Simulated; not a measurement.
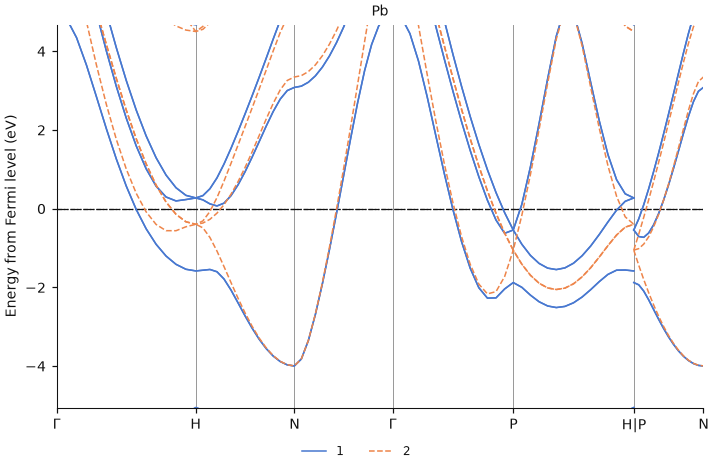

Band structures of bcc Pb, space group Im-3m, 1 atom in the primitive cell (cubic a = 3.959 Å), by two methods on the same cell. Each is counted from its own Fermi level.

**Which curve is which? The methods: PBEsol+SOC, PBEsol.**

1 is PBEsol+SOC; 2 is PBEsol. PBEsol+SOC gives a metal and PBEsol gives a metal. Spin-orbit coupling splits levels that are degenerate without it.

Settings. PBEsol+SOC: built-in PAW, spin-orbit coupling, no magnetisation, 9×9×9 k mesh, 420 eV cutoff, Fermi-Dirac smearing of 0.05 eV. PBEsol: built-in PAW, no spin polarisation, no spin-orbit coupling, 9×9×9 k mesh, 420 eV cutoff, Fermi-Dirac smearing of 0.05 eV.

The PAW data sets were made with another functional. This isn't the form of Pb at room conditions, which is fcc.

Time and hardware: of two timed runs behind this, the shorter needed 1.1 s of wall time and the longer 9.5 s, on 2 threads of AMD EPYC 7R43 (Zen 3) or Intel Xeon 6975P-C (Granite Rapids). The hosts were shared with other jobs. The program was a development build.
